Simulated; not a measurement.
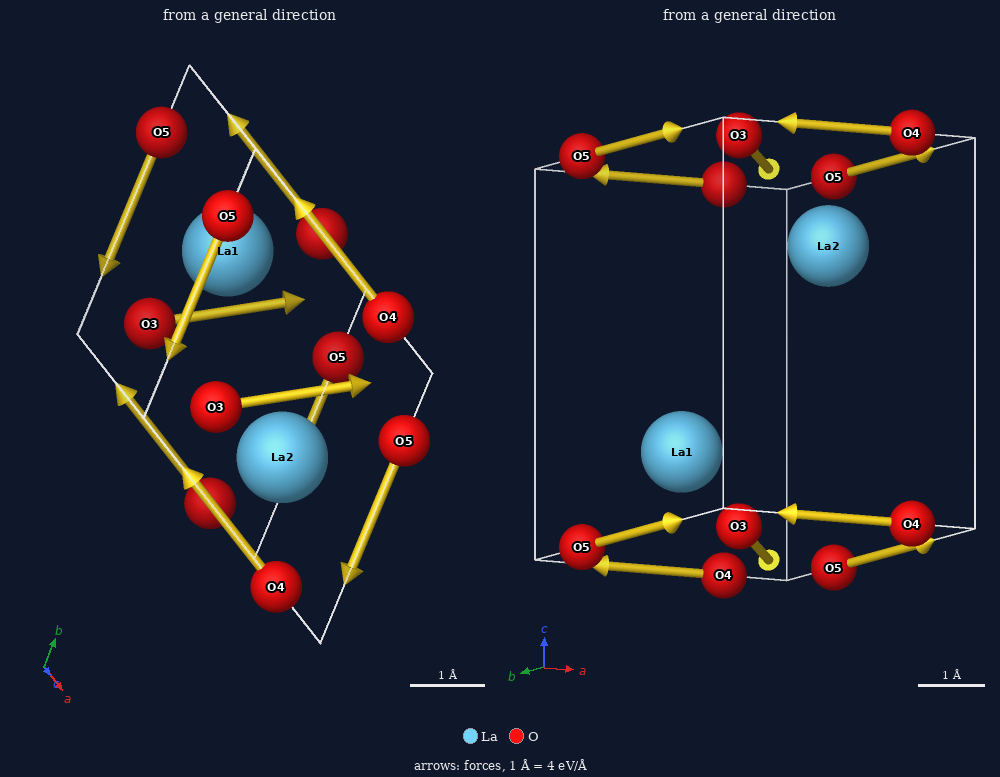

A spheres-only rendering, viewed from two general directions. The lines enclose the simulation cell; boundary atoms appear with their images. The arrows are the computed forces on the atoms.

System: La2O3. Level of theory and settings: DFT, PAW plane waves, PBE, a 420 eV plane-wave basis, a 10×10×6 grid in reciprocal space, Fermi-Dirac smearing of 0.1 eV, no spin polarisation.

**Judging by the arrows, is the geometry relaxed?**

No. The atoms still feel forces of up to about 7.3 eV/Å, far above a usual threshold of 0.01 to 0.03 eV/Å.

**Which atom feels the largest force?**

All O atoms, about 7.3 eV/Å.

Provenance: a structure as deposited in the Crystallography Open Database, scaled to 104.4 % of the listed volume; not relaxed. It went into a calculation with the program.

The run behind this (5 atoms in its input) took 52 s of wall time on one thread (processor not recorded). The program was a development build.
